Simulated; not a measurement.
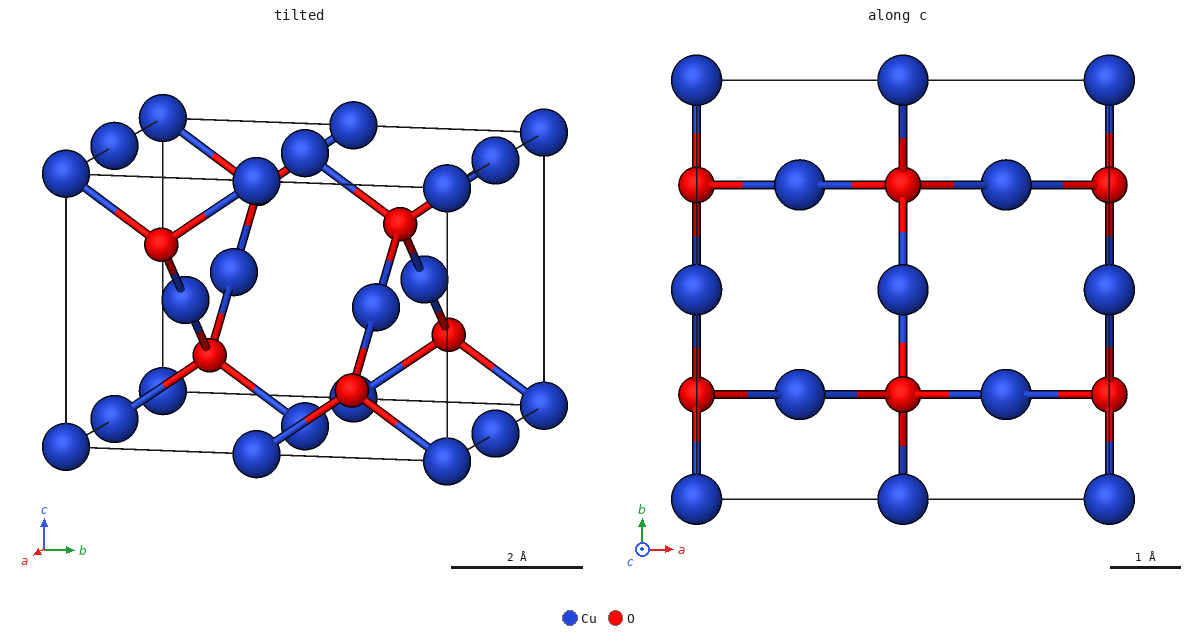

We look at a ball-and-stick model of the crystal slightly off an axis and along the c axis. Lines trace the edges of the conventional unit cell.

Cu$_{2}$O, space group Cmme (No. 67), a = 5.959 Å, b = 6.051 Å, c = 4.246 Å, α = 90.00°, β = 90.00°, γ = 90.00°. Its origin is a structure based on an entry of the Crystallography Open Database. The cell was then strained or its atoms displaced on purpose. It was run through an electronic-structure code as a DFT input.

This one geometry was computed with an electronic-structure code (DFT, plane waves, PAW) at three levels of theory: PBE, HSE06 and r2SCAN. It was relaxed with r2SCAN and then strained.

### Which level gives the highest pressure at this volume, and what does that say about its equilibrium volume?

Highest: PBE (4.5 GPa), which points to the largest equilibrium volume. Lowest, with the smallest volume: r2SCAN (0.0 GPa). Levels within 0.5 GPa of each other can't be told apart.

### How does the band gap change with the level of theory?

PBE: a gap of 0.54 eV, direct; r2SCAN: a gap of 0.78 eV, direct; HSE06: a gap of 2.02 eV, direct.

### Collect the results in a table.

| level | cutoff (eV) | k-mesh of the run's cell | gap (eV) | pressure (GPa) |
| --- | --- | --- | --- | --- |
| PBE | 420 | 6×6×6 | 0.54 | 4.5 |
| HSE06 | 420 | 4×4×4 | 2.02 | 3.1 |
| r2SCAN | 500 | 6×6×6 | 0.78 | 0.0 |

Gaps are taken on the k-mesh, the band path or extra points of each run.

Wall times with 6 atoms in the input: PBE single point, 4.3 s; r2SCAN single point, 10 s; HSE06 single point, 56 s. They ran on 4 threads of Arm Neoverse V1. Launch command: `dft run input.yaml --threads 4 --pin off --max-ram 5529MiB --backend cpu --events-out ev --progress --plain --runs-dir out`. This isn't a like-for-like benchmark. The hosts were shared with other jobs. The program was a development build.
